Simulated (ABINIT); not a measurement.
# Geometry relaxation, with input and output: TiRh (part 2 of 2)

Continued. System: TiRh (Pm-3m, 2 atoms in the cell). Method: Kohn-Sham DFT of a periodic cell, PBE, JTH PAW PBE v2.0, no spin polarisation (ABINIT 10.8.3); cutoff 435.38 eV, 7×7×7 k-mesh, fermi-dirac of 0.05 eV. The structure derives from a Materials Project entry.

Geometry of the input (Å; fractional positions):
```
3.1152  0.0000  0.0000
0.0000  3.1152  0.0000
0.0000  0.0000  3.1152
Rh 0.0000  0.0000  0.0000
Ti 0.5000  0.5000  0.5000
```

Log, continued
```
     iter   Etot(hartree)      deltaE(h)  residm     nres2
 ETOT  1  -170.12287400690    -1.701E+02 1.231E-01 1.510E-01
 ETOT  2  -170.12447103333    -1.597E-03 2.063E-03 1.128E+00
 ETOT  3  -170.12246605884     2.005E-03 5.892E-04 4.050E-02
 ETOT  4  -170.12254621387    -8.016E-05 4.128E-05 1.401E-03
 ETOT  5  -170.12254856132    -2.347E-06 1.172E-05 1.415E-04
 ETOT  6  -170.12254864519    -8.388E-08 4.498E-07 5.726E-05
 ETOT  7  -170.12254854702     9.818E-08 2.317E-07 9.263E-07
 ETOT  8  -170.12254855268    -5.658E-09 2.675E-08 2.679E-08
 ETOT  9  -170.12254855279    -1.140E-10 1.264E-08 1.146E-09
 ETOT 10  -170.12254855279    -1.336E-12 5.747E-09 7.009E-11

 At SCF step   10       nres2   =  7.01E-11 < tolvrs=  1.00E-10 =>converged.

 Cartesian components of stress tensor (hartree/bohr^3)
  sigma(1 1)=  1.62935706E-05  sigma(3 2)=  0.00000000E+00
  sigma(2 2)=  1.62935706E-05  sigma(3 1)=  0.00000000E+00
  sigma(3 3)=  1.62935706E-05  sigma(2 1)=  0.00000000E+00

--- !ResultsGS
iteration_state: {dtset: 1, itime: 2, icycle: 1, }
comment   : Summary of ground state results
lattice_vectors:
- [  5.8802757,   0.0000000,   0.0000000, ]
- [  0.0000000,   5.8802757,   0.0000000, ]
- [  0.0000000,   0.0000000,   5.8802757, ]
lattice_lengths: [   5.88028,    5.88028,    5.88028, ]
lattice_angles: [ 90.000,  90.000,  90.000, ] # degrees, (23, 13, 12)
lattice_volume:   2.0332607E+02
convergence: {deltae: -1.336E-12, res2:  7.009E-11, residm:  5.747E-09, diffor: null, }
etotal    :  -1.70122549E+02
entropy   :   0.00000000E+00
fermie    :   4.57628302E-01
cartesian_stress_tensor: # hartree/bohr^3
- [  1.62935706E-05,   0.00000000E+00,   0.00000000E+00, ]
- [  0.00000000E+00,   1.62935706E-05,   0.00000000E+00, ]
- [  0.00000000E+00,   0.00000000E+00,   1.62935706E-05, ]
pressure_GPa:  -4.7937E-01
xred      :
- [  0.0000E+00,   0.0000E+00,   0.0000E+00, Rh]
- [  5.0000E-01,   5.0000E-01,   5.0000E-01, Ti]
cartesian_forces: # hartree/bohr
- [ -0.00000000E+00,  -0.00000000E+00,  -0.00000000E+00, ]
- [ -0.00000000E+00,  -0.00000000E+00,  -0.00000000E+00, ]
force_length_stats: {min:   0.00000000E+00, max:   0.00000000E+00, mean:   0.00000000E+00, }
...

 Integrated electronic density in atomic spheres:
 ------------------------------------------------
 Atom  Sphere_radius  Integrated_density
    1        2.21251         14.92279506
    2        2.30803         10.15422108

---OUTPUT-----------------------------------------------------------------------

 Cartesian coordinates (xcart) [bohr]
  0.00000000000000E+00  0.00000000000000E+00  0.00000000000000E+00
  2.94013783465381E+00  2.94013783465381E+00  2.94013783465381E+00
 Reduced coordinates (xred)
  0.00000000000000E+00  0.00000000000000E+00  0.00000000000000E+00
  5.00000000000000E-01  5.00000000000000E-01  5.00000000000000E-01
 Cartesian forces (fcart) [Ha/bohr]; max,rms= 0.00000E+00 0.00000E+00 (free atoms)
 -0.00000000000000E+00 -0.00000000000000E+00 -0.00000000000000E+00
 -0.00000000000000E+00 -0.00000000000000E+00 -0.00000000000000E+00
 Gradient of E wrt nuclear positions in reduced coordinates (gred)
  0.00000000000000E+00  0.00000000000000E+00  0.00000000000000E+00
  0.00000000000000E+00  0.00000000000000E+00  0.00000000000000E+00
 Scale of Primitive Cell (acell) [bohr]
  5.88027566930763E+00  5.88027566930763E+00  5.88027566930763E+00
 Real space primitive translations (rprimd) [bohr]
  5.88027566930763E+00  0.00000000000000E+00  0.00000000000000E+00
  0.00000000000000E+00  5.88027566930763E+00  0.00000000000000E+00
  0.00000000000000E+00  0.00000000000000E+00  5.88027566930763E+00
 Unitary Cell Volume (ucvol) [Bohr^3]=  2.03326066643276E+02
 Angles (23,13,12)= [degrees]
  9.00000000000000E+01  9.00000000000000E+01  9.00000000000000E+01
 Lengths [Bohr]
  5.88027566930763E+00  5.88027566930763E+00  5.88027566930763E+00
 Stress tensor in cartesian coordinates (strten) [Ha/bohr^3]
  1.62935706122247E-05  0.00000000000000E+00  0.00000000000000E+00
  0.00000000000000E+00  1.62935706122247E-05  0.00000000000000E+00
  0.00000000000000E+00  0.00000000000000E+00  1.62935706122733E-05
 Total energy (etotal) [Ha]= -1.70122548552792E+02

 Difference of energy with previous step (new-old):
           Absolute (Ha)=-1.84076E-05
           Relative     =-1.08202E-07

--- Iteration: ( 3/50) Internal Cycle: (1/1)
--------------------------------------------------------------------------------

---SELF-CONSISTENT-FIELD CONVERGENCE--------------------------------------------

--- !BeginCycle
iteration_state: {dtset: 1, itime: 3, icycle: 1, }
solver: {iscf: 17, nstep: 80, nline: 4, wfoptalg: 10, }
tolerances: {tolvrs: 1.00E-10, }
...

     iter   Etot(hartree)      deltaE(h)  residm     nres2
 ETOT  1  -170.12274403877    -1.701E+02 6.366E-03 8.893E-02
 ETOT  2  -170.12367051675    -9.265E-04 5.398E-04 6.499E-01
 ETOT  3  -170.12250482752     1.166E-03 3.320E-04 2.371E-02
 ETOT  4  -170.12255116008    -4.633E-05 1.521E-05 7.481E-04
 ETOT  5  -170.12255265473    -1.495E-06 6.744E-06 7.729E-05
 ETOT  6  -170.12255269333    -3.860E-08 2.916E-07 2.966E-05
 ETOT  7  -170.12255264329     5.004E-08 1.672E-07 4.164E-07
 ETOT  8  -170.12255264632    -3.026E-09 1.602E-08 1.494E-08
 ETOT  9  -170.12255264636    -4.286E-11 6.549E-09 6.810E-10
 ETOT 10  -170.12255264636     5.116E-13 2.460E-09 6.019E-11

 At SCF step   10       nres2   =  6.02E-11 < tolvrs=  1.00E-10 =>converged.

 Cartesian components of stress tensor (hartree/bohr^3)
  sigma(1 1)= -5.88378472E-08  sigma(3 2)=  0.00000000E+00
  sigma(2 2)= -5.88378472E-08  sigma(3 1)=  0.00000000E+00
  sigma(3 3)= -5.88378472E-08  sigma(2 1)=  0.00000000E+00

--- !ResultsGS
iteration_state: {dtset: 1, itime: 3, icycle: 1, }
comment   : Summary of ground state results
lattice_vectors:
- [  5.8752058,   0.0000000,   0.0000000, ]
- [  0.0000000,   5.8752058,   0.0000000, ]
- [  0.0000000,   0.0000000,   5.8752058, ]
lattice_lengths: [   5.87521,    5.87521,    5.87521, ]
lattice_angles: [ 90.000,  90.000,  90.000, ] # degrees, (23, 13, 12)
lattice_volume:   2.0280060E+02
convergence: {deltae:  5.116E-13, res2:  6.019E-11, residm:  2.460E-09, diffor: null, }
etotal    :  -1.70122553E+02
entropy   :   0.00000000E+00
fermie    :   4.59210463E-01
cartesian_stress_tensor: # hartree/bohr^3
- [ -5.88378472E-08,   0.00000000E+00,   0.00000000E+00, ]
- [  0.00000000E+00,  -5.88378472E-08,   0.00000000E+00, ]
- [  0.00000000E+00,   0.00000000E+00,  -5.88378472E-08, ]
pressure_GPa:   1.7311E-03
xred      :
- [  0.0000E+00,   0.0000E+00,   0.0000E+00, Rh]
- [  5.0000E-01,   5.0000E-01,   5.0000E-01, Ti]
cartesian_forces: # hartree/bohr
- [ -0.00000000E+00,  -0.00000000E+00,  -0.00000000E+00, ]
- [ -0.00000000E+00,  -0.00000000E+00,  -0.00000000E+00, ]
force_length_stats: {min:   0.00000000E+00, max:   0.00000000E+00, mean:   0.00000000E+00, }
...

 Integrated electronic density in atomic spheres:
 ------------------------------------------------
 Atom  Sphere_radius  Integrated_density
    1        2.21251         14.91821398
    2        2.30803         10.16656976

---OUTPUT-----------------------------------------------------------------------

 Cartesian coordinates (xcart) [bohr]
  0.00000000000000E+00  0.00000000000000E+00  0.00000000000000E+00
  2.93760288178288E+00  2.93760288178288E+00  2.93760288178288E+00
 Reduced coordinates (xred)
  0.00000000000000E+00  0.00000000000000E+00  0.00000000000000E+00
  5.00000000000000E-01  5.00000000000000E-01  5.00000000000000E-01
 Cartesian forces (fcart) [Ha/bohr]; max,rms= 0.00000E+00 0.00000E+00 (free atoms)
 -0.00000000000000E+00 -0.00000000000000E+00 -0.00000000000000E+00
 -0.00000000000000E+00 -0.00000000000000E+00 -0.00000000000000E+00
 Gradient of E wrt nuclear positions in reduced coordinates (gred)
  0.00000000000000E+00  0.00000000000000E+00  0.00000000000000E+00
  0.00000000000000E+00  0.00000000000000E+00  0.00000000000000E+00
 Scale of Primitive Cell (acell) [bohr]
  5.87520576356576E+00  5.87520576356576E+00  5.87520576356576E+00
 Real space primitive translations (rprimd) [bohr]
  5.87520576356576E+00  0.00000000000000E+00  0.00000000000000E+00
  0.00000000000000E+00  5.87520576356576E+00  0.00000000000000E+00
  0.00000000000000E+00  0.00000000000000E+00  5.87520576356576E+00
 Unitary Cell Volume (ucvol) [Bohr^3]=  2.02800603795451E+02
 Angles (23,13,12)= [degrees]
  9.00000000000000E+01  9.00000000000000E+01  9.00000000000000E+01
 Lengths [Bohr]
  5.87520576356576E+00  5.87520576356576E+00  5.87520576356576E+00
 Stress tensor in cartesian coordinates (strten) [Ha/bohr^3]
 -5.88378471916284E-08  0.00000000000000E+00  0.00000000000000E+00
  0.00000000000000E+00 -5.88378472263229E-08  0.00000000000000E+00
  0.00000000000000E+00  0.00000000000000E+00 -5.88378471916284E-08
 Total energy (etotal) [Ha]= -1.70122552646360E+02

 Difference of energy with previous step (new-old):
           Absolute (Ha)=-4.09357E-06
           Relative     =-2.40625E-08

 At Broyd/MD step   3, gradients are converged :
  max grad (force/stress) = 5.8838E-06 < tolmxf= 2.0000E-05 ha/bohr (free atoms)

================================================================================

 ----iterations are completed or convergence reached----

 Mean square residual over all n,k,spin=   11.092E-12; max=  24.598E-10
 reduced coordinates (array xred) for    2 atoms
       0.000000000000      0.000000000000      0.000000000000
       0.500000000000      0.500000000000      0.500000000000
 rms dE/dt=  0.0000E+00; max dE/dt=  0.0000E+00; dE/dt below (all hartree)
    1       0.000000000000      0.000000000000      0.000000000000
    2       0.000000000000      0.000000000000      0.000000000000

 cartesian coordinates (angstrom) at end:
    1      0.00000000000000     0.00000000000000     0.00000000000000
    2      1.55451249866788     1.55451249866788     1.55451249866788

 cartesian forces (hartree/bohr) at end:
    1     -0.00000000000000    -0.00000000000000    -0.00000000000000
    2     -0.00000000000000    -0.00000000000000    -0.00000000000000
 frms,max,avg= 0.0000000E+00 0.0000000E+00   0.000E+00  0.000E+00  0.000E+00 h/b

 cartesian forces (eV/Angstrom) at end:
    1     -0.00000000000000    -0.00000000000000    -0.00000000000000
    2     -0.00000000000000    -0.00000000000000    -0.00000000000000
 frms,max,avg= 0.0000000E+00 0.0000000E+00   0.000E+00  0.000E+00  0.000E+00 e/A
 length scales=  5.875205763566  5.875205763566  5.875205763566 bohr
              =  3.109024997336  3.109024997336  3.109024997336 angstroms
 Fermi (or HOMO) energy (hartree) =   0.45921   Average Vxc (hartree)=  -0.45000
 Eigenvalues (hartree) for nkpt=  20  k points:
 kpt#   1, nband= 19, wtk=  0.00292, kpt=  0.0000  0.0000  0.0000 (reduced coord)
  -2.44310   -1.65617   -1.26232   -1.26232   -1.26232   -0.77952   -0.77952   -0.77952
   0.18137    0.26706    0.26706    0.37086    0.37086    0.37086    0.48686    0.48686
   0.54840    0.54840    0.54840
      occupation numbers for kpt#   1
   2.00000    2.00000    2.00000    2.00000    2.00000    2.00000    2.00000    2.00000
   2.00000    2.00000    2.00000    2.00000    2.00000    2.00000    0.00000    0.00000
   0.00000    0.00000    0.00000
 prteigrs : prtvol=0 or 1, do not print more k-points.

--- !EnergyTerms
iteration_state     : {dtset: 1, itime: 3, icycle: 1, }
comment             : Components of total free energy in Hartree
kinetic             :  2.28049560180405E+01
hartree             :  3.19126038511746E+01
xc                  : -8.37513908759163E+00
Ewald energy        : -1.32398740315977E+02
psp_core            :  6.79443036067424E+00
local_psp           : -1.11262281407638E+02
PAW spherical_terms :  2.04029015731552E+01
internal            : -1.70121269008162E+02
'-kT*entropy'       : -1.28269638378632E-03
total_energy        : -1.70122551704546E+02
total_energy_eV     : -4.62927046358427E+03
...

--- !EnergyTermsDC
iteration_state     : {dtset: 1, itime: 3, icycle: 1, }
comment             : '"Double-counting" decomposition of free energy'
band_energy         : -1.60513208523807E+01
Ewald energy        : -1.32398740315977E+02
psp_core            :  6.79443036067424E+00
xc_dc               : -2.99688838237968E+01
PAW spherical_terms :  1.50324468150415E+00
internal            : -1.70121269949976E+02
'-kT*entropy'       : -1.28269638378632E-03
total_energy_dc     : -1.70122552646360E+02
total_energy_dc_eV  : -4.62927048921234E+03
...

--- !EnergyTermsWithPAWCore
iteration_state     : {dtset: 1, itime: 3, icycle: 1, }
comment             : 'Components of total free energy, including PAW core contributions'
Total energy        : -5.63824521920477E+03
Total energy DC     : -5.63824522014658E+03
Total energy (eV)   : -1.53424468409337E+05
Total energy DC (eV): -1.53424468434965E+05
...

 Cartesian components of stress tensor (hartree/bohr^3)
  sigma(1 1)= -5.88378472E-08  sigma(3 2)=  0.00000000E+00
  sigma(2 2)= -5.88378472E-08  sigma(3 1)=  0.00000000E+00
  sigma(3 3)= -5.88378472E-08  sigma(2 1)=  0.00000000E+00

-Cartesian components of stress tensor (GPa)         [Pressure=  1.7311E-03 GPa]
- sigma(1 1)= -1.73106923E-03  sigma(3 2)=  0.00000000E+00
- sigma(2 2)= -1.73106923E-03  sigma(3 1)=  0.00000000E+00
- sigma(3 3)= -1.73106923E-03  sigma(2 1)=  0.00000000E+00

== END DATASET(S) ==============================================================
================================================================================

 -outvars: echo values of variables after computation  --------
            acell      5.8752057636E+00  5.8752057636E+00  5.8752057636E+00 Bohr
           etotal     -1.7012255265E+02
            fcart     -0.0000000000E+00 -0.0000000000E+00 -0.0000000000E+00
                      -0.0000000000E+00 -0.0000000000E+00 -0.0000000000E+00
           strten     -5.8837847192E-08 -5.8837847226E-08 -5.8837847192E-08
                       0.0000000000E+00  0.0000000000E+00  0.0000000000E+00
           xangst      0.0000000000E+00  0.0000000000E+00  0.0000000000E+00
                       1.5545124987E+00  1.5545124987E+00  1.5545124987E+00
             xred      0.0000000000E+00  0.0000000000E+00  0.0000000000E+00
                       5.0000000000E-01  5.0000000000E-01  5.0000000000E-01
 Calculation completed.
```

Trajectory as extended XYZ (Å, eV, eV/Å), 3 frames, from step=0 to step=2
```
2
Lattice="3.1152 0.0000 0.0000 0.0000 3.1152 0.0000 0.0000 0.0000 3.1152" Properties=species:S:1:pos:R:3:forces:R:3 step=0 energy=-4629.26988
Rh    0.0000    0.0000    0.0000    0.0000   0.0000   0.0000
Ti    1.5576    1.5576    1.5576    0.0000   0.0000   0.0000
2
Lattice="3.1117 0.0000 0.0000 0.0000 3.1117 0.0000 0.0000 0.0000 3.1117" Properties=species:S:1:pos:R:3:forces:R:3 step=1 energy=-4629.27038
Rh    0.0000    0.0000    0.0000    0.0000   0.0000   0.0000
Ti    1.5559    1.5559    1.5559    0.0000   0.0000   0.0000
2
Lattice="3.1090 0.0000 0.0000 0.0000 3.1090 0.0000 0.0000 0.0000 3.1090" Properties=species:S:1:pos:R:3:forces:R:3 step=2 energy=-4629.27049
Rh    0.0000    0.0000    0.0000    0.0000   0.0000   0.0000
Ti    1.5545    1.5545    1.5545    0.0000   0.0000   0.0000
```

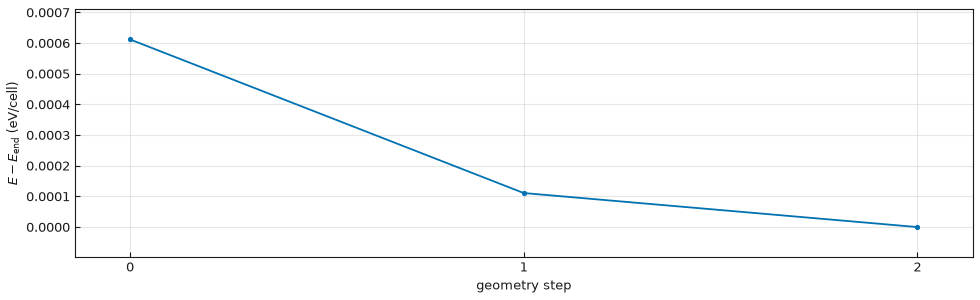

Fig. 1: Progress of the relaxation, step by step (steps are counted from 0). Over 2 geometry steps the energy falls by 0.6 meV per cell of the calculation. All forces vanish by symmetry, so only the cell relaxes. No atom moves by more than 0.005 Å relative to the cell. The volume changes by −0.6 %, with a = b = c 3.115 → 3.109 Å (−0.2 %). Among the contacts that change: Rh1–Ti2 2.698 → 2.692 Å. The space group stays Pm-3m (No. 221). (Atoms are counted from 1 in the order of the input.)

Time and hardware: the PBE cell relaxation behind this (2 atoms in its input) needed 43 s of wall time on one thread of AMD EPYC 7R43 (Zen 3). Command: `abinit run.abi > log 2>&1`. The host was shared with other jobs.
